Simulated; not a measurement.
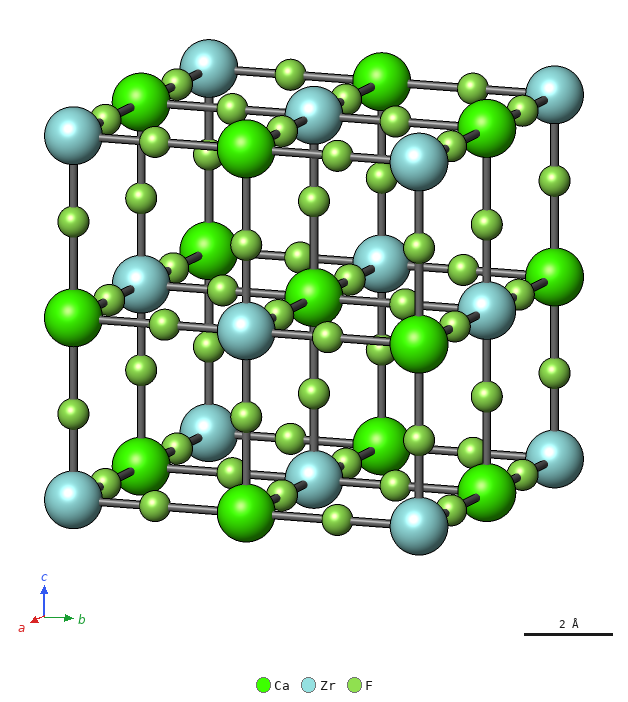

The input geometry (ball-and-stick view of the cell 4 times as large as that of the calculation, set on its symmetry axes, seen slightly off an axis).

## Band-structure calculation of CaZrF6 (part 1 of 2)

System: CaZrF6 (Fm-3m, 8 atoms in the cell).
Method: DFT, HSE06, plane waves, PAW, no spin polarisation (unnamed code).

The structure derives from a Materials Project entry. The geometry comes from this level: r2SCAN. Figures and captions count atoms from 1; the log counts them from 0 in places.

### Output
```
Warning: output.stress: scf.convergence.dr2_threshold = 1e-7 eV (the SCF's general default) is looser than the 8e-10 eV advised for a printed stress (1e-10 eV for each atom of the cell: 8). What an SCF threshold leaves in a stress goes as its square root, and in the free energy as the threshold itself, and one threshold admits the most on a small cell: of the crystals measured, under no hybrid functional and no lock of the moments, on runs that ended without the residual-converged pass, on stresses that held no estimate of that error, the worst erred by over 100 MPa in a component at 1e-7 eV an atom and by under 5 at 1e-10. Set scf.convergence.dr2_threshold to 8e-10 eV or tighter. The threshold is an SCF's pass mark: one that does not reach it within its budget of iterations ends unconverged, or closes short of it on a stop that the run arms, and scf.convergence.dr2_threshold's page says what that costs each kind of run
Warning: output.stress: scf.exx.energy_threshold = 1e-6 eV is looser than the 8e-8 eV advised for a stress under a hybrid functional (1e-8 eV for each atom of the cell: 8). Every SCF of the exchange loop can meet its threshold on dr2 while the loop round them stops early: no threshold on dr2 bounds what that leaves in the stress. Set scf.exx.energy_threshold to 8e-8 eV or tighter. The threshold is the loop's pass mark: a loop that does not reach it within its budget of cycles ends unconverged, and scf.exx.energy_threshold's page has the law
scf.n_extra_bands = 6 over 32 filled bands (N_el = 64.0): the run solves 38 bands
Engine: dft, x86_64-unknown-linux-gnu
Pseudopotentials: kind: paw
Pseudopotential: Ca, paw, valence charge 10, recommended cutoff 420 eV (normal), Ca.paw
Pseudopotential: Zr, paw, valence charge 12, recommended cutoff 420 eV (normal), Zr.paw
Pseudopotential: F, paw, valence charge 7, recommended cutoff 420 eV (normal), F.paw
Functional definition: HSE06
  parameter a = 0.25
  parameter omega = 0.11/bohr
  exchange = pbe_x - a*pbe_x_sr(omega) + a*exact_x_sr(omega)
  correlation = pbe_c
davidson cushion auto → on  (no smearing: the cushion is to keep the highest requested band from converging to the state above it; pin scf.eigensolver.cushion to override)
Crystal: 8 atoms, lattice volume = 155.294 Å³
Basis set: ecut = 420 eV, 3071 PW (Γ), exchange–correlation on 90×90×90 points (8 copies of the dense FFT grid, shifted against one another)
Bands: 38, of which v1, the nominal top of the filled ones, is band 32 counted from 1 (31 counted from 0)
Symmetry: 48 space group operations
Space group: Fm-3m (ITA 225), of the structure as read, at distance tolerance 5.4e-5 Å
k-points: 8 of 64
Non-local potential: Ca, projectors of the file, l = 0: 3, l = 1: 2, l = 2: 2
Non-local potential: Zr, projectors of the file, l = 0: 3, l = 1: 2, l = 2: 2, l = 3: 2
Non-local potential: F, projectors of the file, l = 0: 2, l = 1: 2, l = 2: 1
PAW form: soft (Blöchl's): semilocal exchange-correlation on the pseudo side does not see the compensation charge
PAW frozen core: Ca, regenerated for the run's functional, and the local potential with it (the file was generated under x = pbe(κ = 0.804, μ = 0.2195149727645171), c = pbe(β = 0.06672455060314922))
PAW frozen core: Zr, regenerated for the run's functional, and the local potential with it (the file was generated under x = pbe(κ = 0.804, μ = 0.2195149727645171), c = pbe(β = 0.06672455060314922))
PAW frozen core: F, regenerated for the run's functional, and the local potential with it (the file was generated under x = pbe(κ = 0.804, μ = 0.2195149727645171), c = pbe(β = 0.06672455060314922))
PAW one-centre angular grid: Ca, 110 points (default); XC on 64 Gauss nodes
PAW one-centre angular grid: Zr, 590 points (default); XC on 64 Gauss nodes
PAW one-centre angular grid: F, 110 points (default); XC on 64 Gauss nodes
Initial density: superposition of atomic densities (neutral atoms: chi_scale 0, normalization atom), corrected by the library's trained network
Initial wavefunctions: pseudopotential atomic-orbital guess
Functional: x = pbe(κ = 0.804, μ = 0.2195149727645171), c = pbe(β = 0.06672455060314922), warm-up for x = pbe(κ = 0.804, μ = 0.2195149727645171) + 0.25 (exact − pbe) at short range (hse, ω = 0.20786987370883472 Å⁻¹), c = pbe(β = 0.06672455060314922); HSE06 as pw.x's `hse` composes it (authors' and Libxc's form: `xc: wpbeh`)
SCF iter   1: F=—  HF=-10865.088983 eV  |F-HF|=—  |Δ(HF+E_count)|=         —  Δρ=8.65e-4  dr2=5.92e-4  ethr=1.77e-3  ⟨swp⟩=2.9  Hψ=2277  notcnv=0
preconditioner: auto → none  [insulator: Δε(μ)=7.031 eV  Ē_g=17.023 eV  n_scr=26 (ndim 8)  ℏωp=23.1 eV  f_vac=0.338]
SCF iter   2: F=-10865.089517 eV  HF=-10865.089604 eV  |F-HF|=8.73e-5  |Δ(HF+E_count)|=   6.21e-4  Δρ=4.04e-4  dr2=1.84e-4  ethr=9.26e-7  ⟨swp⟩=5.5  Hψ=1116  notcnv=0  defer=3
SCF 1 stopped early in 2 iterations: F = -10865.089517 eV  dr2 = 1.84e-4
  greatest PAW one-centre occupation: 0.995 electrons in one spin orbital (limit 2), on the Ca atom at site 0 (counted from 0), in its partial waves of l = 0
Initial density: handed on by an earlier stage of this run
Initial wavefunctions: those handed on with the density
Functional: x = pbe(κ = 0.804, μ = 0.2195149727645171) + 0.25 (exact − pbe) at short range (hse, ω = 0.20786987370883472 Å⁻¹), c = pbe(β = 0.06672455060314922); HSE06 as pw.x's `hse` composes it (authors' and Libxc's form: `xc: wpbeh`)
Exchange kernel: α = 0.2500, screened, ω = 0.2079 Å⁻¹, Wigner–Seitz truncation, v(0) = 1046.6572 eV·Å³, q-mesh 4×4×4, nearest image of the exchange supercell L = 24.13 Å, pair-density grid 24×24×24, without the augmentation charges, whose exchange is taken in its separable form by FFT convolution over the k-point mesh (sized by the pseudopotential files, 36×36×36 at the most), smooth part of the exact exchange by density-matrix convolution
Frozen-core exchange: fock
SCF iter   1: F=—  HF=-10867.472620 eV  |F-HF|=—  |Δ(HF+E_count)|=         —  Δρ=1.04e-2  dr2=2.46e-1  ethr=2.88e-6  ⟨swp⟩=9.9  Hψ=1602  notcnv=0
preconditioner: auto → none  [insulator: Δε(μ)=9.753 eV  Ē_g=20.028 eV  n_scr=26 (ndim 8)  ℏωp=23.1 eV  f_vac=0.340]
SCF iter   2: F=—  HF=-10867.403922 eV  |F-HF|=—  |Δ(HF+E_count)|=   6.87e-2  Δρ=7.65e-3  dr2=3.84e-2  ethr=2.88e-6  ⟨swp⟩=6.8  Hψ=1406  notcnv=0  defer=1
SCF iter   3: F=—  HF=-10867.418417 eV  |F-HF|=—  |Δ(HF+E_count)|=   1.45e-2  Δρ=2.68e-3  dr2=6.42e-3  ethr=2.88e-6  ⟨swp⟩=5.0  Hψ=1172  notcnv=0
SCF iter   4: F=—  HF=-10867.415998 eV  |F-HF|=—  |Δ(HF+E_count)|=   2.42e-3  Δρ=1.22e-3  dr2=1.36e-3  ethr=2.88e-6  ⟨swp⟩=3.8  Hψ=771  notcnv=0
iter 5 solved again at ethr=9.05e-9 eV; its pass at ethr=1.58e-6 eV (dr2=5.79e-6 eV) is discarded
SCF iter   5: F=—  HF=-10867.415551 eV  |F-HF|=—  |Δ(HF+E_count)|=   4.47e-4  Δρ=1.45e-4  dr2=2.55e-4  ethr=9.05e-9  ⟨swp⟩=4.4  Hψ=1851  notcnv=0
eigensolver tolerance schedule calibrated: the retry pair's looser diagonalisation under-reported the residual by θ = 0.59 (0.26/decade); ethr = c·dr2/N_el runs at the constant in force after the calibration composes with the one it found (an armed cap, an earlier calibration), c = 1.5e-2
SCF iter   6: F=—  HF=-10867.418036 eV  |F-HF|=—  |Δ(HF+E_count)|=   2.49e-3  Δρ=8.67e-4  dr2=8.59e-4  ethr=3.19e-9  ⟨swp⟩=7.6  Hψ=1591  notcnv=0  defer=4
SCF iter   7: F=-10867.417756 eV  HF=-10867.417757 eV  |F-HF|=1.95e-6  |Δ(HF+E_count)|=   2.79e-4  Δρ=4.28e-5  dr2=5.23e-6  ethr=3.19e-9  ⟨swp⟩=6.9  Hψ=1460  notcnv=0  defer=1
SCF 2 stopped early in 7 iterations: F = -10867.417756 eV  dr2 = 5.23e-6
  Residual-converged pass: ⟨swp⟩=3.0  Hψ=830  notcnv=0  max |occ|·‖R‖ = 6.4e-6 eV (tolerance 6.7e-6 eV)  dr2=5.15e-6  dr2_onsite=2.47e-7  max |Δocc| = 0.0e0
  greatest PAW one-centre occupation: 0.996 electrons in one spin orbital (limit 2), on the Ca atom at site 0 (counted from 0), in its partial waves of l = 0
hybrid outer 1: dexx = +3.111e-2 eV, tail = 4.89e-5 eV
Exchange kernel: α = 0.2500, screened, ω = 0.2079 Å⁻¹, Wigner–Seitz truncation, v(0) = 1046.6572 eV·Å³, q-mesh 4×4×4, nearest image of the exchange supercell L = 24.13 Å, pair-density grid 24×24×24, without the augmentation charges, whose exchange is taken in its separable form by FFT convolution over the k-point mesh (sized by the pseudopotential files, 36×36×36 at the most), smooth part of the exact exchange by density-matrix convolution
Frozen-core exchange: fock
SCF iter   1: F=—  HF=-10867.418123 eV  |F-HF|=—  |Δ(HF+E_count)|=         —  Δρ=1.22e-4  dr2=1.97e-5  ethr=3.82e-7  ⟨swp⟩=5.1  Hψ=816  notcnv=0
preconditioner: auto → none  [insulator: Δε(μ)=9.262 eV  Ē_g=19.792 eV  n_scr=26 (ndim 8)  ℏωp=23.1 eV  f_vac=0.350]
SCF iter   2: F=—  HF=-10867.418116 eV  |F-HF|=—  |Δ(HF+E_count)|=   6.55e-6  Δρ=2.04e-5  dr2=2.97e-7  ethr=4.41e-9  ⟨swp⟩=4.6  Hψ=1054  notcnv=0
SCF iter   3: F=—  HF=-10867.418117 eV  |F-HF|=—  |Δ(HF+E_count)|=   8.65e-7  Δρ=5.93e-6  dr2=2.24e-8  ethr=4.49e-11  ⟨swp⟩=6.2  Hψ=1208  notcnv=0  defer=9
SCF iter   4: F=—  HF=-10867.418117 eV  |F-HF|=—  |Δ(HF+E_count)|=   8.44e-9  Δρ=8.76e-7  dr2=1.73e-9  ethr=3.97e-12  ⟨swp⟩=4.9  Hψ=1077  notcnv=0  defer=1
SCF iter   5: F=-10867.418117 eV  HF=-10867.418117 eV  |F-HF|=4.22e-10  |Δ(HF+E_count)|=   1.92e-8  Δρ=1.27e-6  dr2=7.83e-10  ethr=1.72e-12 (applied; sched 1.00e-12)  ⟨swp⟩=7.2  Hψ=1211  notcnv=0
SCF 3 converged in 5 iterations: F = -10867.418117 eV  dr2 = 7.83e-10
  Residual-converged pass: ⟨swp⟩=2.0  Hψ=548  notcnv=0  max |occ|·‖R‖ = 7.9e-7 eV (tolerance 8.9e-7 eV)  dr2=7.83e-10  dr2_onsite=8.84e-11  max |Δocc| = 0.0e0
hybrid outer 2: dexx = +1.297e-6 eV, tail = 2.31e-8 eV, Δε = 3.78e-3 eV (about 8.81e-5 eV left of the loop's levels), ΔF = 2.51e-2 eV/Å (tail 2.70e-3)
Exchange kernel: α = 0.2500, screened, ω = 0.2079 Å⁻¹, Wigner–Seitz truncation, v(0) = 1046.6572 eV·Å³, q-mesh 4×4×4, nearest image of the exchange supercell L = 24.13 Å, pair-density grid 24×24×24, without the augmentation charges, whose exchange is taken in its separable form by FFT convolution over the k-point mesh (sized by the pseudopotential files, 36×36×36 at the most), smooth part of the exact exchange by density-matrix convolution
Frozen-core exchange: fock
SCF iter   1: F=—  HF=-10867.418117 eV  |F-HF|=—  |Δ(HF+E_count)|=         —  Δρ=1.88e-6  dr2=2.28e-9  ethr=1.81e-10  ⟨swp⟩=7.9  Hψ=845  notcnv=0
preconditioner: auto → none  [insulator: Δε(μ)=9.257 eV  Ē_g=19.789 eV  n_scr=26 (ndim 8)  ℏωp=23.1 eV  f_vac=0.350]
SCF iter   2: F=-10867.418117 eV  HF=-10867.418117 eV  |F-HF|=1.93e-10  |Δ(HF+E_count)|=  5.51e-10  Δρ=6.08e-7  dr2=3.57e-10  ethr=1.44e-12 (applied; sched 1.00e-12)  ⟨swp⟩=4.8  Hψ=1011  notcnv=0
SCF 4 converged in 2 iterations: F = -10867.418117 eV  dr2 = 3.57e-10
  Residual-converged pass: ⟨swp⟩=2.1  Hψ=621  notcnv=0  max |occ|·‖R‖ = 4.6e-7 eV (tolerance 4.7e-7 eV)  dr2=3.58e-10  dr2_onsite=2.15e-11  max |Δocc| = 0.0e0
```

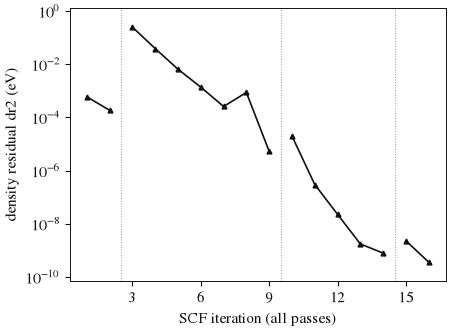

Convergence of the self-consistent field: density residual dr2 against the SCF iteration. The run starts with a semilocal functional; after that each stretch between dotted lines is one SCF of the hybrid functional between two exact rebuilds of the exchange operator by the outer loop. Early passes are stopped at a loose threshold. The passes take 2, 7, 5 and 2 iterations.

```
hybrid outer 3: dexx = +6.092e-10 eV, tail = 7.73e-10 eV, Δε = 4.80e-5 eV (about 9.62e-6 eV left of the loop's levels), ΔF = 2.55e-4 eV/Å (tail 3.32e-4)
NSCF: frozen V_eff on 7 k-points
hybrid SCF converged: 3 outer / 14 inner (+2 warm-up), last move |dexx| = 6.09e-10 eV, tail = 7.73e-10 eV
Stability not checked: this state was not tested for a lower state beside it, because the functional holds exact exchange (a hybrid, or Hartree-Fock), whose exchange loop this test does not read (fock_operator; see scf.lower_state_search)
Free energy (F): -10867.418117 eV
Frozen-core exchange: fock
Harris-Foulkes:  -10867.418117 eV  (|F-HF|=1.93e-10)
Internal energy: -10867.418117 eV  (E = F + TS)
E sigma→0 (E₀):  -10867.418117 eV
Fermi energy:    -2.746904 eV
--- Per-component energies (eV) ---
  E_band       = -893.197477
  E_kinetic    = 1862.478134
  E_local      = -6871.032810  (includes V_loc(G=0)·N_el)
  E_nonlocal   = 568.023960
  E_hartree    = 2607.483471
  E_xc         = -623.784213
  E_vxc        = -776.171410  (∫ρ·V_xc dr)
  E_exx        = -220.520749  (= α·E_x^exact, valence–valence)
  E_paw        = -4953.706478  (= ΣΔE_a)
  E_vpaw       = -450.434170  (= ΣTr[D̂ρ^β])
  E_aug_tail   = 0.012475  (compensation charges beyond the density's cutoff)
  E_ewald      = -3235.644396
  E_core_change = -0.727512  (= ΣΔE_core)
  E_smearing   = -0.000000  (= −TS)
  E_closure    = 0.000000  (closes the sum)
  Σ components = -10867.418117   (vs F -10867.418117, Δ=0.00e0)
--- Forces (eV/Å), atoms counted from 1 ---
  atom   1  Ca     0.00000000    -0.00000000    -0.00000000
  atom   2  Zr     0.00000000    -0.00000000    -0.00000000
  atom   3  F     -0.17992245    -0.00000000    -0.00000000
  atom   4  F      0.17992245     0.00000000     0.00000000
  atom   5  F      0.00000000    -0.17992245     0.00000000
  atom   6  F     -0.00000000     0.17992245     0.00000000
  atom   7  F      0.00000000    -0.00000000    -0.17992245
  atom   8  F      0.00000000    -0.00000000     0.17992245
  max |Σ_I F_I| component: 7.59e-19 eV/Å
```

The HSE06 single point behind this (8 atoms in its input) took 41 s of wall time on 4 threads of Intel Xeon 6975P-C (Granite Rapids), with a peak memory of 2.2 GiB. Command: `dft run input.yaml --threads 4 --pin off --max-ram 7372MiB --backend cpu --events-out ev --progress --plain --runs-dir out`. The host was shared, so the time is rough. The unnamed code was a development build.
